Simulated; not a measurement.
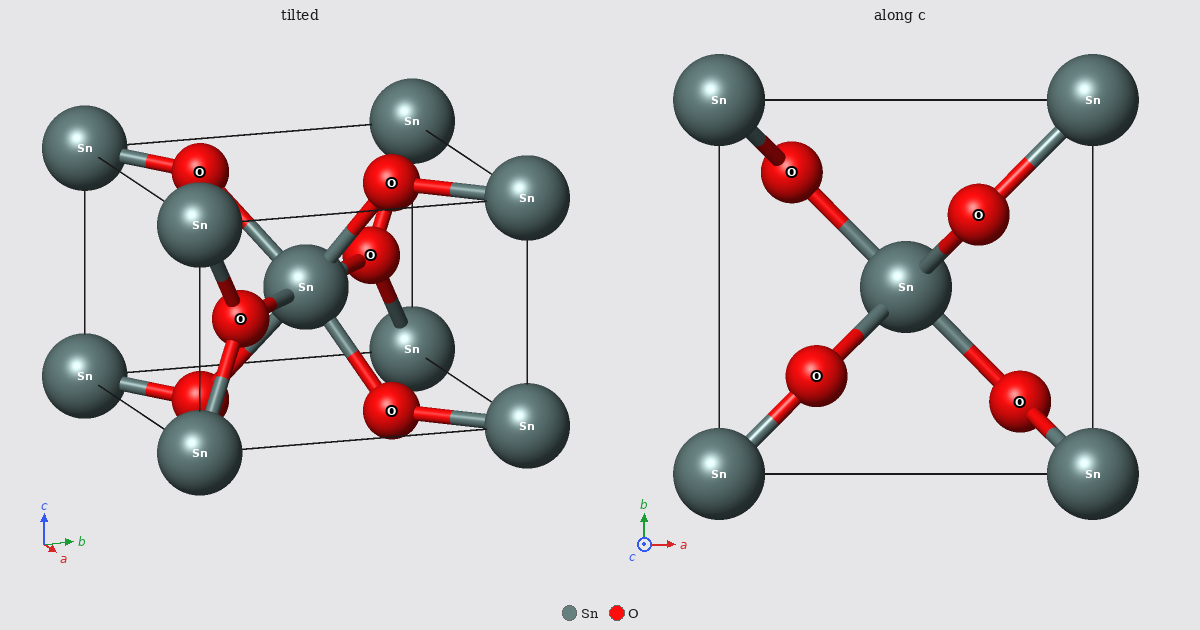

A ball-and-stick picture of a crystal structure, seen slightly off an axis and along the c axis. Thin lines show the unit cell, with boundary atoms drawn in all their periodic places.

SnO2, a = 4.72 Å, b = 4.72 Å, c = 3.19 Å, α = 90.00°, β = 90.00°, γ = 90.00°.

Method: DFT LDA, scalar-relativistic, plane waves, PAW; a plane-wave cutoff of 420 eV, 6×6×8 k-mesh, Gaussian smearing of 0.05 eV, no spin polarisation.

Question: Is it conducting or gapped at this level?

Answer: A semiconductor at this level, with a gap of 0.86 eV on the k-mesh (the true edges may lie between mesh points, so the gap can be somewhat smaller).

Question: Give the pressure and its sign.

Answer: The computed pressure is 6.9 GPa (compressed: it would expand). The stress isn't hydrostatic: its largest component is 11.7 GPa in size.

The model was built from a structure listed in the Materials Project. The cell was then strained or its atoms displaced on purpose. It went into a calculation with the program.

At this level of theory the run's own cell isn't at rest (compressed, at 7 GPa and forces up to 10.1 eV/Å), so its distances can differ from those at equilibrium, the more so the softer the solid.

Cost: the LDA single point behind this (6 atoms in its input) took 9 s on 2 threads of AMD EPYC 9R45 (Zen 5), with a peak memory of 0.6 GiB. Command: `dft run input.yaml --threads 2 --pin off --max-ram 5120MiB --backend cpu --events-out ev --progress --plain --runs-dir out`. The host was shared, so the time is rough. The program was a development build.
